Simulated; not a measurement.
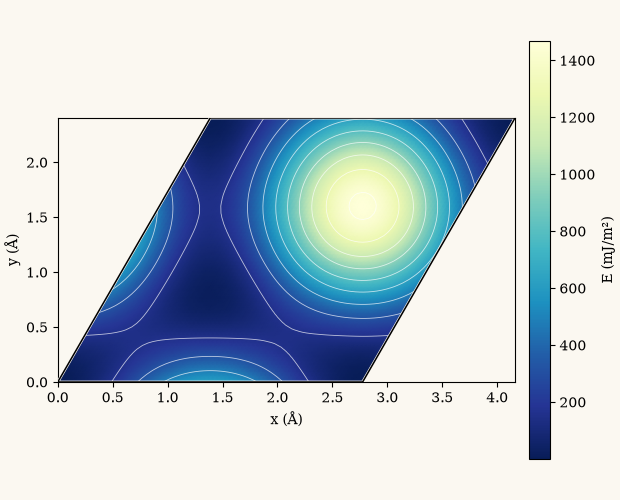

Al (P6_3/mmc, No. 194; 8 atoms in the cell). 
- Gamma surface: rigid slide across a plane, one fault a cell; the plane is (0 0 1) of the conventional cell.
- Places are given modulo a cell vector. The map is drawn in real space over the plane of the slide.
- Nothing is relaxed (rigid halves, spacing across the cut fixed).
- The grid has 9 × 9 points; 19 points were computed and 62 follow by symmetry.
- All energies are given in mJ/m² relative to the lowest grid point.
- Level of theory: DFT LDA+D3(BJ), scalar-relativistic, plane waves, PAW. Settings: cutoff 420 eV, k-mesh 16×16×3 in the order of the run's cell vectors, gaussian smearing 0.15 eV, no spin polarisation.

Drawn: a smooth colour map with a few white contour lines, the outline of one cell of the plane. Between grid points the surface is interpolated.

The lowest grid point is at (0/9, 0/9) of the cell vectors. A higher local minimum lies near (3/9, 3/9) of the cell vectors (14 mJ/m² above the lowest at that grid point). These are metastable stacking faults of the rigid slide. The highest grid point, (6/9, 6/9) of the cell vectors, lies 1468 mJ/m² above the lowest. On the interpolated surface the easiest way out of the lowest well to the well at (3/9, 3/9) of the cell vectors passes a barrier of about 145 mJ/m².

The level of theory is changed to DFT PBE+D3(BJ), scalar-relativistic, plane waves, PAW; with it change k-mesh 16×16×2 (before 16×16×3), the cell, relaxed at the new level (first cell vector 2.814 Å, before 2.775 Å), the gap across the cut 2.31 Å (before 2.28 Å); the new grid has 12 × 12 points.

Q: What will the new map look like?

A: The lowest place stays at (0/12, 0/12) of the cell vectors. The span from the lowest to the highest grid point shrinks from 1468 to 1328 mJ/m². The easiest pass out of the lowest well goes from about 145 to about 127 mJ/m² on the interpolated surfaces.

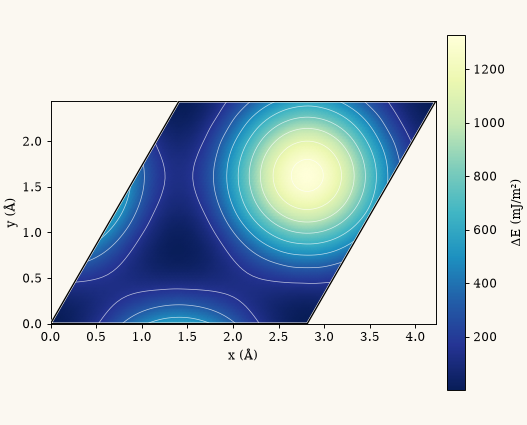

The map after the change, on a colour scale of its own. Drawn: a smooth colour map with a few white contour lines, the outline of one cell of the plane. Between grid points the surface is interpolated.

PAW datasets: the set soft_1.

Of two timed runs behind this (inputs of 8 atoms), the shorter took 19 min of wall time and the longer 23 min, on 2 threads of Arm Neoverse N1. Launch command: `dft run input.yaml --threads 2 --pin off --max-ram 4096MiB --backend cpu --events-out ev --progress --plain --runs-dir out`. The hosts were shared, and the program was a development build.
